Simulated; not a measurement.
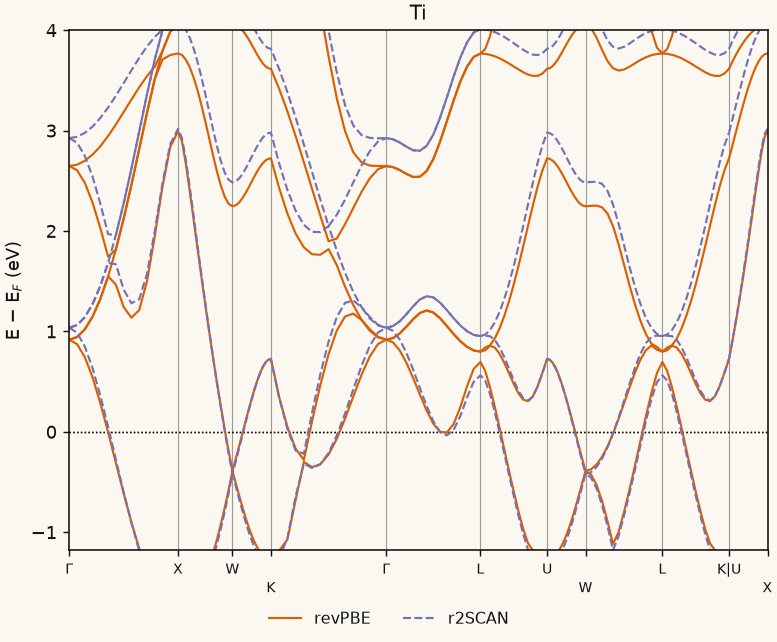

Band structures of fcc Ti, space group Fm-3m, 1 atom in the primitive cell (cubic a = 4.060 Å), by two methods on the same cell. Each is counted from its own Fermi level.

Question: What changes from one method to the other?

Answer: Both give a metal. Levels within 1 eV of the Fermi level in either run differ by 0.06 eV on average and by 0.16 eV at most (between W and L). Filled levels 1 to 5 eV under it lie 0.08 eV deeper on average in r2SCAN than in revPBE.

Settings. revPBE: built-in PAW, no spin polarisation, no spin-orbit coupling, 11×11×11 k mesh, 420 eV cutoff, Fermi-Dirac smearing of 0.05 eV. r2SCAN: built-in PAW, no spin polarisation, no spin-orbit coupling, 11×11×11 k mesh, 500 eV cutoff, Fermi-Dirac smearing of 0.05 eV.

Bands are joined in order of energy. The cell is at 7 GPa in revPBE and 4 GPa in r2SCAN. The PAW data sets were made with another functional. The k mesh is thin for a metal, so its Fermi level is uncertain. This isn't the form of Ti at room conditions, which is hcp.

Wall-clock times: revPBE band structure, 0.89 s; r2SCAN band structure, 2.2 s. They ran on 2 threads of Arm Neoverse V1. Launch command: `dft run input.yaml --threads 2 --pin off --max-ram 5632MiB --backend cpu --events-out ev --progress --plain --runs-dir out`. This isn't a like-for-like benchmark. The hosts were shared, and the program was a development build.
